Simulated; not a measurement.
```
Ba Ti O
1.0
     4.02877    0.00000    0.00000
     0.00000    0.00000   -4.02891
     0.00000    4.02877    0.00000
Ba Ti O
1 1 3
Direct
  0.00052 0.00000 0.00042
  0.51924 0.50000 0.51539
  0.48463 0.00000 0.48770
  0.48462 0.50000 0.97498
  0.96872 0.50000 0.48770
```

Space group Pm; not relaxed (largest force 0.8 eV/Å); computed pressure about 4 GPa in this cell; computed without spin polarisation; Hubbard U of 4 eV on Ti d only; PAW files of the earlier set (soft_1).

These are results of an electronic-structure code, DFT PBE+U, scalar-relativistic, plane waves, PAW, not measurements.

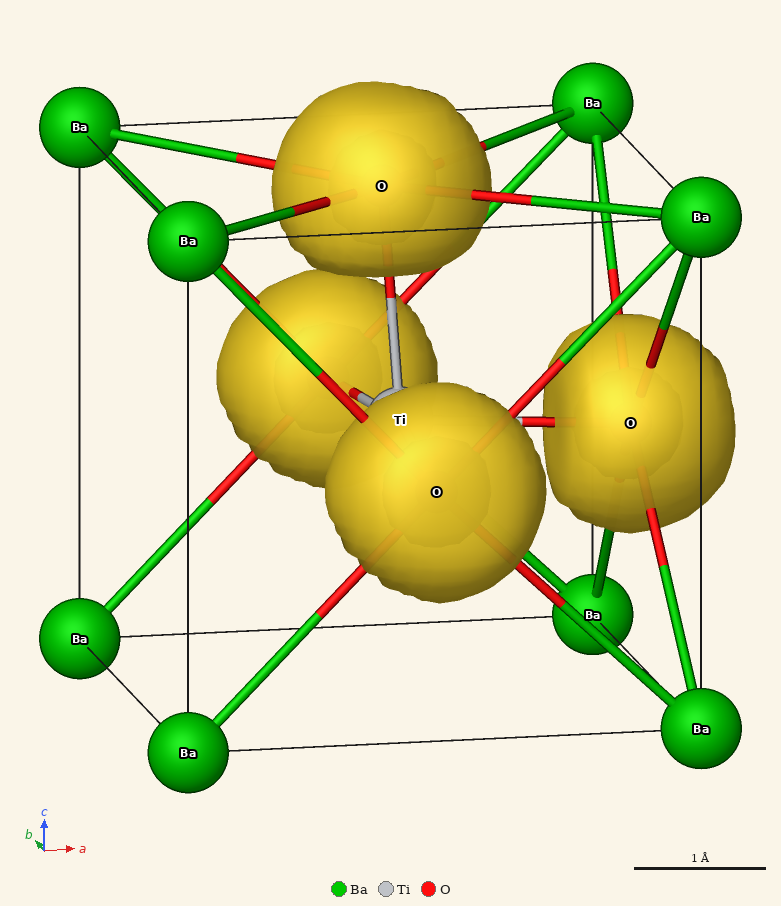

BaTiO$_{3}$. Isosurface of the ELF at 0.75 (yellow), seen slightly off an axis. Core shells and regions of very low density are left out. Sticks mark near contacts.

Describe the localisation domains.

The ELF exceeds this value in three regions wrapped around O (the valence shell of each), counted in one cell of 5 atoms. Regions shared between cells count once.

Values along the shortest contacts:
Ti–O (1.81 Å): the ELF peaks at about 0.80 in the valence shell of O, 0.5 Å from its nucleus, and is about 0.25 at the midpoint; no shared electron pair shows on this line. Ba–O (2.77 Å): the ELF is about 0.15 at the midpoint (a largely ionic contact).

Cost: a run of the PBE+U single point behind this (5 atoms in its input) took 17 s of wall time on 4 threads of Arm Neoverse V1, with a peak memory of 0.79 GiB. Command: `dft run input.yaml --threads 4 --pin off --max-ram 8192MiB --backend cpu --events-out ev --progress --plain --runs-dir out`. The host was shared with other jobs. The program was a development build.
